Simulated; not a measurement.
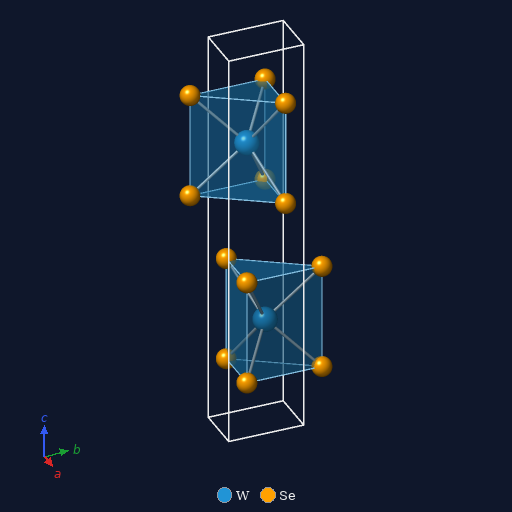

System: WSe₂, space group P6_3/mmc (No. 194). The picture shows the cell.

Starting cell:
```yaml
crystal:
  lattice:
    - [3.27903, 0.00000, 0.00000]
    - [-1.63951, 2.83972, 0.00000]
    - [0.00000, 0.00000, 12.78861]
  atoms:
    - { symbol: W, position: [0.33333, 0.66667, 0.25000] }
    - { symbol: W, position: [0.66667, 0.33333, 0.75000] }
    - { symbol: Se, position: [0.33333, 0.66667, 0.61829] }
    - { symbol: Se, position: [0.66667, 0.33333, 0.11829] }
    - { symbol: Se, position: [0.33333, 0.66667, 0.88171] }
    - { symbol: Se, position: [0.66667, 0.33333, 0.38171] }
```

Displacement pattern for amplitude 1 (x, y, z for each atom, in the order of the cell):
```
atom      x      y     z
  W1  -0.61  -0.61  0.00
  W2   0.00   0.00  0.00
 Se3   0.00   0.00  0.00
 Se4   0.71   0.71  0.00
 Se5   0.00   0.00  0.00
 Se6   0.71   0.71  0.00
```

Computed with an electronic-structure code: a normal mode of the cell frozen into a crystal at growing amplitude, by plane-wave density functional theory with PAW datasets, free energies less that of the undisturbed cell; scalar-relativistic. Level: PBE with D3(BJ), no spin polarisation.

wave cutoff 420 eV; k mesh 12×12×2; occupations Gaussian; smearing width 0.05 eV; k shift (0, 0, 0) (mesh steps); start relaxed.

Describe the result: the energy change against mode amplitude. The mode amplitude takes the values −0.200, −0.150, −0.100, −0.050, 0.000, 0.050, 0.100, 0.150, 0.175, 0.200 Å.

The energy rises on both sides of the starting structure, which is therefore the lowest of these points. The energy change is 1140.4 meV/cell at mode amplitude −0.200 Å and 1283.3 meV/cell at 0.200 Å; the lowest computed point is at mode amplitude 0.000 Å (0.0 meV/cell), in a single well. The harmonic force constant k (E = k x²/2 near the start) is 63.5 eV/Å². The phonon wavenumber is 243 cm⁻¹.

| mode amplitude, largest move (Å) | energy change (meV/cell) |
| --- | --- |
| −0.200 | 1140.4 |
| −0.150 | 667.5 |
| −0.100 | 305.7 |
| −0.050 | 78.2 |
| 0.000 | 0.0 |
| 0.050 | 80.2 |
| 0.100 | 322.5 |
| 0.150 | 725.6 |
| 0.175 | 985.7 |
| 0.200 | 1283.3 |

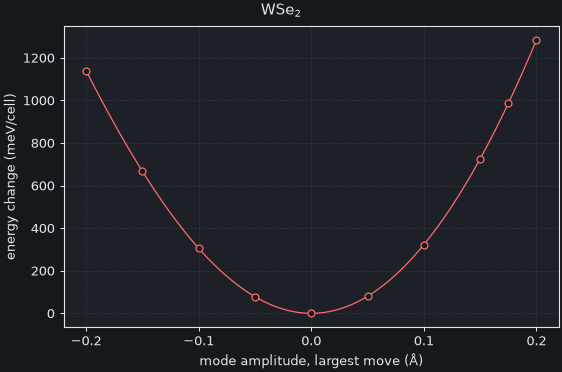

Timing: 10 of the runs behind this (PBE+D3(BJ) single point; inputs of 6 atoms) took 11 to 53 s of wall time each (median 40 s), on 2 threads of Intel Xeon at 2.7 GHz. Launch command: `dft run input.yaml --threads 2 --pin off --max-ram 5120MiB --backend cpu --events-out ev --progress --plain --runs-dir out`. The hosts were shared with other jobs. The program was a development build.
